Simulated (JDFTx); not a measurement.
**A series of single points on Ru**

System: Ru (P6₃/mmc, 2 atoms in the cell).
Method: Kohn-Sham DFT of a periodic cell, PBEsol, PseudoDojo-SR-PBEsol-0.4.1-standard, no spin polarisation (JDFTx 1.7.0 (patched build)).

The 7 runs differ only in the geometry, by an even scaling of the cell at fixed fractional positions. The structure derives from an entry of the Crystallography Open Database.

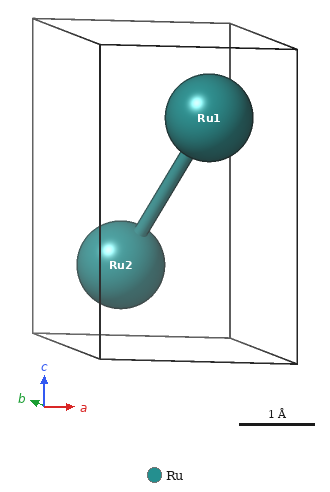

Figure 1. The structure of run 4 (ball-and-stick view of the cell of the calculation, seen slightly off an axis; atoms are numbered from 1 in the order of the input). An atom can appear more than once, as a periodic image.

### Input of run 4
```
lattice \
    2.7058000000    -1.3529000000     0.0000000000 \
    0.0000000000     2.3432915376     0.0000000000 \
    0.0000000000     0.0000000000     4.2819000000
latt-scale 1.889726124626 1.889726124626 1.889726124626
coords-type Lattice
ion Ru     0.6666666667     0.3333333333     0.7500000000 1
ion Ru     0.3333333333     0.6666666667     0.2500000000 1

ion-species pseudo/Ru.upf
elec-cutoff 42 336
elec-ex-corr gga-PBEsol
kpoint-folding 11 11 6
elec-smearing Fermi 0.0018374661
elec-n-bands 23
electronic-SCF nIterations 100 energyDiffThreshold 1e-09
electronic-minimize nIterations 30 energyDiffThreshold 1e-7
forces-output-coords Cartesian

dump-name run.$VAR
dump End Ecomponents EigStats BandEigs Kpoints Forces Stress ElecDensity Dtot KEdensity
```

Command:
```bash
jdftx -c 1 -i Ru.in -o Ru.out
```

Lattice vectors (Å) and fractional positions of run 4:
```
   2.705800    0.000000    0.000000
  -1.352900    2.343292    0.000000
   0.000000    0.000000    4.281900
Ru  0.666667  0.333333  0.750000
Ru  0.333333  0.666667  0.250000
```

Run 6 differs from it as follows:
```diff
-    2.7058000000    -1.3529000000     0.0000000000 \
-    0.0000000000     2.3432915376     0.0000000000 \
-    0.0000000000     0.0000000000     4.2819000000
+    2.7414067149    -1.3707033574     0.0000000000 \
+    0.0000000000     2.3741278572     0.0000000000 \
+    0.0000000000     0.0000000000     4.3382472512
```

### Results, with one run withheld

```tsv
run	volume per atom (Å³)	free energy per atom, from the lowest run given (meV)	pressure (GPa)
1	12.760	30.25	17.27
2	13.032	8.26	8.69
3	13.303	0.00	1.06
4	13.575	3.93	−5.72
5	13.846	18.71	−11.74
6	14.118	?	?
7	14.389	76.05	−21.83
```

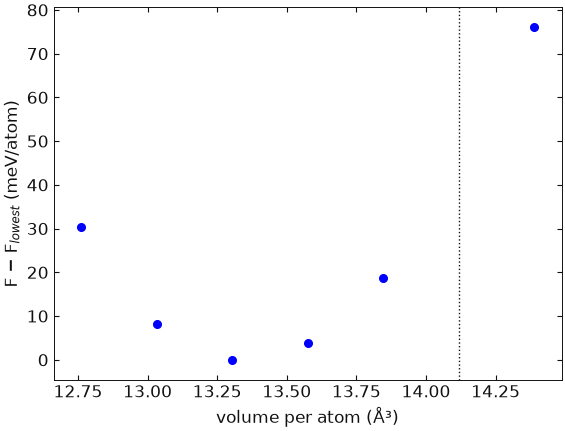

Figure 2. Free energy per atom of the runs given; the dotted line marks run 6.

Fit the runs given and predict run 6.

A cubic polynomial in V^(−2/3) (the Birch–Murnaghan form), fitted to the 6 runs given, misses them by at most 0.02 meV per atom. With x = V^(−2/3) − 0.17667 Å⁻², it reads F = 0.99988 − 2168.5 x + 1.0212e+06 x² + 2.2798e+06 x³ (meV per atom). At run 6 it gives 43.14 meV per atom, and the run itself gives 43.11. The slope of the fit gives a pressure −dF/dV of −17.03 GPa there, and the run prints −17.09 GPa. The two needn't agree exactly: the fit is approximate, and the printed stress carries an error of its own. The fit has its minimum at 13.346 Å³ per atom, where V d²F/dV² gives 347 GPa. Cell shape and fractional positions are held, so this is the stiffness under even scaling; the relaxed bulk modulus wasn't computed.

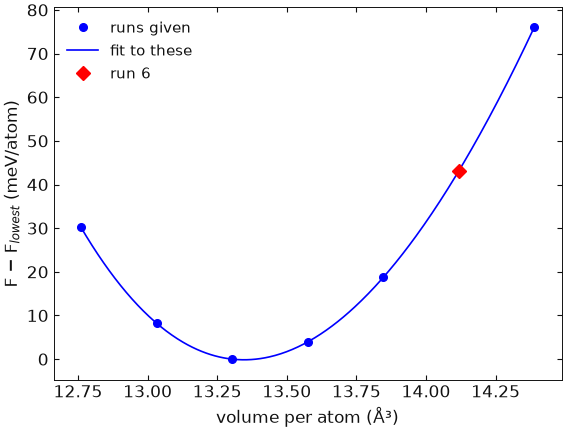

Figure 3. The fit and the withheld run.

### Some lines of the output (run 6)
```
[...]
unit cell volume = 190.541
     Etot =     -190.5660019555026281
        F =     -190.5666504454415531
	HOMO-LUMO gap: +0.001279
	Optical gap  : +0.007671 at state 26 ( [ +0.090909 +0.090909 +0.333333 ] spin 0 )
```

Cost: 7 timed runs behind this (PBEsol equation of state; inputs of 2 atoms) needed 40 to 56 s of wall time each (median 45 s), on one thread of AMD EPYC 9R45 (Zen 5). The hosts were shared, so the times are rough.
